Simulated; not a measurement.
A periodic structure is given below.

```
Sn O
1.0
     4.75957    0.00000    0.00000
     0.00000    4.75957    0.00000
     0.00000    0.00000    3.20056
Sn O
2 4
Direct
  0.00000 0.00000 0.00000
  0.50000 0.50000 0.50000
  0.80590 0.80590 0.50000
  0.30590 0.69410 0.00000
  0.69410 0.30590 0.00000
  0.19410 0.19410 0.50000
```

### What would you see if this were drawn?

Formula: SnO2. Space group: P4_2/mnm (No. 136). Lattice: primitive tetragonal. The arrangement is known as rutile. Content of the cell: 2 Sn, 4 O (Z = 2). The coordination shell of Sn holds six O in a distorted octahedral arrangement at 2.06 to 2.07 Å. O is linked to three Sn at 2.06 to 2.07 Å. The bonds build a three-dimensional framework.

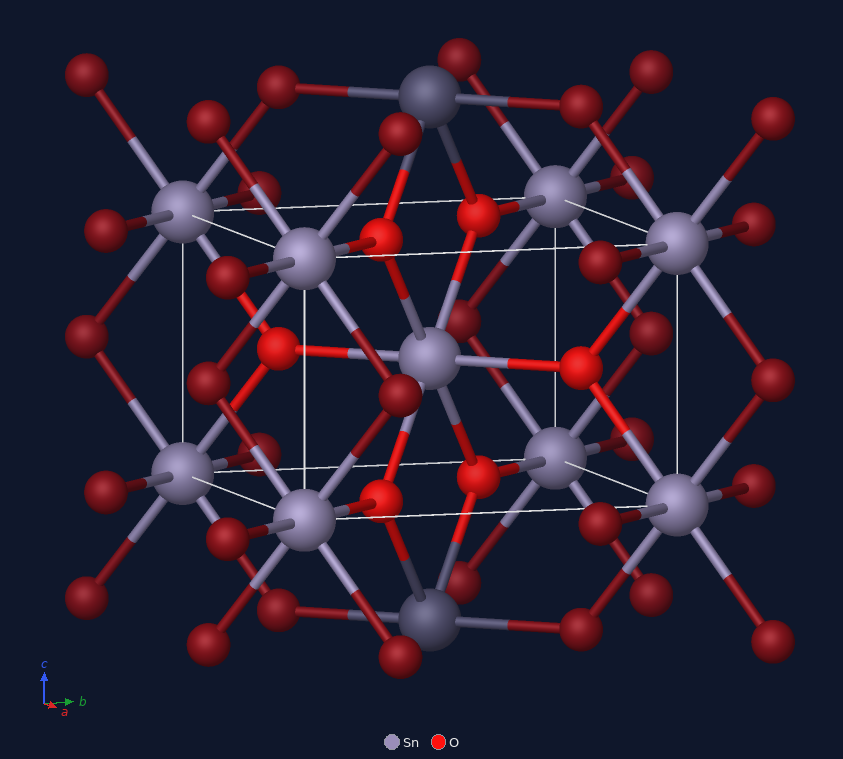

Drawn in the ball-and-stick manner and seen slightly off an axis. One conventional unit cell is outlined, and atoms on its boundary appear in each equivalent place. Outside the box, the atoms bonded to those within are drawn, in fainter colours. Colours: tin purple, oxygen red.

Source of the structure: a structure listed in the Materials Project. Earlier steps of the study, as a rule a relaxation of our own, may have changed the cell and positions, so they can lie some per cent off the listed ones. It went into a calculation with the program.
